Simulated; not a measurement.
# Field-gradient calculation, with input and output: MgB$_{2}$

The run: field-gradient calculation of MgB$_{2}$ (P-1, 3 atoms in the cell). Method and program: DFT, PBE, all-electron PAW with datasets made for the crystal, scalar-relativistic, no spin polarisation.

The structure derives from an entry of the Crystallography Open Database. It belongs to a series of runs on one base structure; here: equal xy, yz and zx shear strains of +3 %, crystal datasets. Figures and captions count atoms from 1; the log counts them from 0 in places.

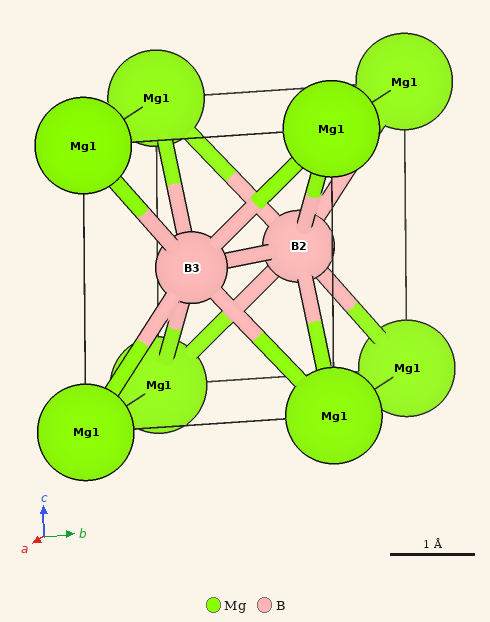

The structure (ball-and-stick view of the cell of the calculation, seen slightly off an axis; atoms are numbered from 1 in the order of the input). Near neighbours in the crystal (not all of them lie inside the picture): Mg has 12 B at 2.47 to 2.57 Å; B has 3 B at 1.76 to 1.80 Å and 6 Mg at 2.47 to 2.57 Å.

## Summary

- outcome: converged
- space group (tolerance 0.01 Å): P-1 (2)
- electrons in bands: 8
- free energy: −6804.1367 eV
- Fermi energy: 9.137 eV
- pressure: −0.74 GPa
- field gradient V_zz (10²¹ V/m²): Mg 0.59, B 1.74, B 1.74
- largest force (length of the vector): 0.069 eV/Å
- hardware: 1 thread of Intel Xeon (Sapphire Rapids), 64 GiB of memory available, shared host
- wall time: 33 s
- peak memory: 0.9 GiB

## Input
```yaml
crystal:
  lattice:
    - [3.0850007055, 0.0462750106, 0.0462750106]
    - [-1.5024250181, 2.6485514764, 0.0169378294]
    - [0.052845, 0.052845, 3.523]
  atoms:
    - { symbol: Mg, position: [0.0, 0.0, 0.0] }
    - { symbol: B, position: [0.3333333333, 0.6666666667, 0.5] }
    - { symbol: B, position: [0.6666666667, 0.3333333333, 0.5] }
kpoints:
  mp_grid: { grid: [12, 12, 9] }
scf:
  occupations: { method: fermi_dirac, width: 0.05 }
hamiltonian:
  xc: pbe
  pseudopotentials: { kind: all_electron, datasets: crystal }
output:
  forces: true
  stress: true
  eigenvalues: true
  efg: { contact_densities: true }
```

Run as:
```bash
dft run input.yaml --threads 1 --pin off --max-ram 6144MiB --backend cpu --events-out ev --progress --plain --runs-dir out
```

## The program's output
```
hamiltonian.pseudopotentials.datasets: crystal makes datasets for this crystal and solves the spheres of its atoms anew in each pass: cutoff 320.0 eV, the density's 1280.0 eV; recipe 194b236a7033.33, for an error of 0.50 meV an atom under PBE, 1.5 meV for the cell; an energy difference from a run of another recipe may be off by several times the error for the cell, under r2SCAN by more, where some 0.1 meV an atom stays at smaller errors; B in spheres of 0.878 Å, 3 of its electrons in bands; Mg in spheres of 1.376 Å, 2 of its electrons in bands, 8 on its site; only band paths and densities of states list, in semicore columns, the levels of the semicore shells that are solved separately: 2s of Mg, 2p of Mg
Engine: dft, x86_64-unknown-linux-gnu
Pseudopotentials: kind: all_electron
Pseudopotential: Mg, paw, valence charge 10, recommended cutoff 320 eV (normal), crystal/all_electron/pbe/scalar/gaussian/Mg, Koelling and Harmon's equation, gaussian nucleus
Pseudopotential: B, paw, valence charge 3, recommended cutoff 320 eV (normal), crystal/all_electron/pbe/scalar/gaussian/B, Koelling and Harmon's equation, gaussian nucleus
Functional definition: PBE
  parameter kappa = 0.804
  parameter beta = 0.06672455060314922
  exchange = pbe_x(kappa = kappa, mu = beta*pi^2/3)
  correlation = pbe_c(beta = beta)
Crystal: 3 atoms, lattice volume = 29.018 Å³
Basis set: ecut = 320 eV, 375 PW (Γ), exchange–correlation on 40×36×48 points (8 copies of the dense FFT grid, shifted against one another)
Bands: 8, of which v1, the nominal top of the filled ones, is band 4 counted from 1 (3 counted from 0)
Symmetry: 2 space group operations
Space group: P-1 (ITA 2), of the structure as read, at distance tolerance 3.1e-5 Å
k-points: 650 of 1296
Non-local potential: Mg, projectors of the file, l = 0: 1, l = 1: 1
Non-local potential: B, projectors of the file, l = 0: 1, l = 1: 1
PAW form: soft (Blöchl's): semilocal exchange-correlation on the pseudo side does not see the compensation charge
PAW one-centre angular grid: Mg, 110 points (default); XC on its mesh's 2015 points in the sphere
PAW one-centre angular grid: B, 110 points (default); XC on its mesh's 1933 points in the sphere
Initial density: superposition of atomic densities (neutral atoms: chi_scale 0, normalization atom)
Initial wavefunctions: pseudopotential atomic-orbital guess
Functional: x = pbe(κ = 0.804, μ = 0.2195149727645171), c = pbe(β = 0.06672455060314922)
iter 1 solved again at ethr=5.09e-2 eV; its pass at ethr=1.00e-1 eV (dr2=4.07e0 eV) is discarded
SCF iter   1: F=—  HF=-6805.460633 eV  |F-HF|=—  |Δ(HF+E_count)|=         —  Δρ=9.07e-2  dr2=4.19e0  ethr=5.09e-2  ⟨swp⟩=2.0  Hψ=29832  notcnv=0
preconditioner: auto → none  [metal: Δε(μ)=0.038 eV  Ē_g=11.763 eV  σ=0.050 eV  W_gap=0.19  n_scr=2 (ndim 8)  ℏωp=19.5 eV  f_vac=0.000  D(μ)=0.40/eV (n_scr^D=0)  sad-step TF]
SCF iter   2: F=—  HF=-6804.637714 eV  |F-HF|=—  |Δ(HF+E_count)|=   8.23e-1  Δρ=5.28e-2  dr2=1.55e0  ethr=5.09e-2  ⟨swp⟩=2.1  Hψ=10446  notcnv=0  defer=21
SCF iter   3: F=—  HF=-6804.191558 eV  |F-HF|=—  |Δ(HF+E_count)|=   4.46e-1  Δρ=1.85e-2  dr2=1.56e-1  ethr=1.93e-2  ⟨swp⟩=3.4  Hψ=15275  notcnv=0  defer=94
iter 4 solved again at ethr=1.32e-5 eV; its pass at ethr=1.95e-3 eV (dr2=1.05e-3 eV) is discarded
SCF iter   4: F=—  HF=-6804.137543 eV  |F-HF|=—  |Δ(HF+E_count)|=   5.40e-2  Δρ=2.09e-3  dr2=9.43e-4  ethr=1.32e-5  ⟨swp⟩=3.0  Hψ=25093  notcnv=0  defer=51
eigensolver tolerance schedule: the retry pair's looser diagonalisation over-reported the residual by 0.12 of it (diagonalisation noise at 0.12 of the residual, at the tolerance the schedule requests for it); recorded, not acted on — ethr = c·dr2/N_el stays at c = 1.0e-1
SCF iter   5: F=—  HF=-6804.136852 eV  |F-HF|=—  |Δ(HF+E_count)|=   6.91e-4  Δρ=6.12e-4  dr2=1.80e-4  ethr=1.18e-5  ⟨swp⟩=2.3  Hψ=8335  notcnv=0  defer=25
SCF iter   6: F=—  HF=-6804.136754 eV  |F-HF|=—  |Δ(HF+E_count)|=   9.79e-5  Δρ=1.39e-4  dr2=9.84e-6  ethr=2.25e-6  ⟨swp⟩=2.0  Hψ=11291  notcnv=0  defer=26
SCF iter   7: F=—  HF=-6804.136747 eV  |F-HF|=—  |Δ(HF+E_count)|=   7.27e-6  Δρ=2.77e-5  dr2=2.95e-7  ethr=1.23e-7  ⟨swp⟩=2.6  Hψ=8477  notcnv=0  defer=9
SCF iter   8: F=-6804.136747 eV  HF=-6804.136747 eV  |F-HF|=5.33e-9  |Δ(HF+E_count)|=   1.87e-7  Δρ=4.13e-6  dr2=6.89e-9  ethr=3.69e-9  ⟨swp⟩=2.9  Hψ=8989  notcnv=0  defer=5
SCF 1 converged in 8 iterations: F = -6804.136747 eV  dr2 = 6.89e-9
  Residual-converged pass: ⟨swp⟩=3.1  Hψ=9995  notcnv=0  max |occ|·‖R‖ = 6.5e-6 eV (tolerance 6.5e-6 eV)  dr2=6.54e-9  dr2_onsite=3.51e-9  max |Δocc| = 1.4e-9
  greatest PAW one-centre occupation: 0.266 electrons in one spin orbital (limit 2), on the B atom at site 2 (counted from 0), in its partial waves of l = 0
SCF converged after 8 iterations
Free energy (F): -6804.136747 eV
Harris-Foulkes:  -6804.136747 eV  (|F-HF|=5.33e-9)
Internal energy: -6804.131486 eV  (E = F + TS)
E sigma→0 (E₀):  -6804.134117 eV
Entropy (-TS):   -0.005261 eV (-1.754 meV/atom)
Past the cutoff: the bands carry plane waves up to 1.75 times it, of which those up to 1.5 times it add -0.000356 eV an atom, each by itself; the spheres take 0.000198 eV an atom off the energy for waves past 1.75 times it
By the cutoff:   a pressure is off by up to 0.009 GPa (1.2 times the spheres' own share and the shells' term, over an atom's volume, and 0.004 GPa: a bound that held against runs at twice the plane waves)
Past the cutoffs: a stress includes 0.0030 GPa for waves and charges beyond them, in addition to the slope of what the spheres take
In the spheres:  the bands' charges fall short by 2.1e-6 e at most (sound up to 1e-3), those of shells solved beside the bands by 3.0e-8 e (sound up to 5e-4)
Fermi energy:    9.136530 eV
--- Per-component energies (eV) ---
  E_band       = 34.118304
  E_kinetic    = 100.376132
  E_local      = -477.560049  (includes V_loc(G=0)·N_el)
  E_nonlocal   = 13.117017
  E_hartree    = 273.631744
  E_xc         = -75.525526
  E_vxc        = -94.718012  (∫ρ·V_xc dr)
  E_paw        = -7797.801135  (= ΣΔE_a)
  E_vpaw       = -2218.870081  (= ΣTr[D̂ρ^β])
  E_ewald      = -1004.877856
  E_smearing   = -0.005261  (= −TS)
  E_closure    = 2164.508186  (closes the sum)
  Σ components = -6804.136747   (vs F -6804.136747, Δ=0.00e0)
  The terms above E_closure are by the made datasets' own strengths, without shells solved beside the bands.
--- Forces (eV/Å), atoms counted from 1 ---
  atom   1  Mg     0.00000000     0.00000000     0.00000000
  atom   2  B     -0.06777093    -0.00644044    -0.01032584
  atom   3  B      0.06777093     0.00644044     0.01032584
  max |Σ_I F_I| component: 0.00e0 eV/Å
--- Stress (GPa, compression-positive) ---
       -0.998821      -5.760976      -2.208341
       -5.760976      -1.213955      -2.213949
       -2.208341      -2.213949      -0.001138
  P = ⅓ Tr σ = -0.7380 GPa (-7.380 kbar)
  It holds what live shells' own plane waves past their cutoff add
--- PAW observables at the nuclei: V_zz in 10²¹ V/m², potentials from the cell's mean, atoms counted from 1 ---
  atom   1  Mg V_zz =    +0.594218   η = 0.9793   by run symmetry: allowed
            electrostatic potential = -1103.199151 V   contact ρ = 7801.719028 e/Å³
  atom   2  B  V_zz =    +1.737992   η = 0.1184   by run symmetry: allowed
            electrostatic potential = -325.911126 V   contact ρ = 486.589387 e/Å³
  atom   3  B  V_zz =    +1.737992   η = 0.1184   by run symmetry: allowed
            electrostatic potential = -325.911126 V   contact ρ = 486.589387 e/Å³
--- Band table (eV; the first three rows and the last of 650) ---
  k-point 0: bands = ["-3.2340", "6.2564", "9.4415", "9.6124", "10.8591", "15.2229"]
  k-point 1: bands = ["-3.1275", "5.4603", "9.4833", "9.6517", "11.9025", "15.2608"]
  k-point 2: bands = ["-2.8241", "4.0301", "9.5912", "9.7529", "14.0665", "15.3670"]
  k-point 649: bands = ["1.7170", "2.2578", "5.8509", "7.0676", "8.0839", "14.3164"]
```
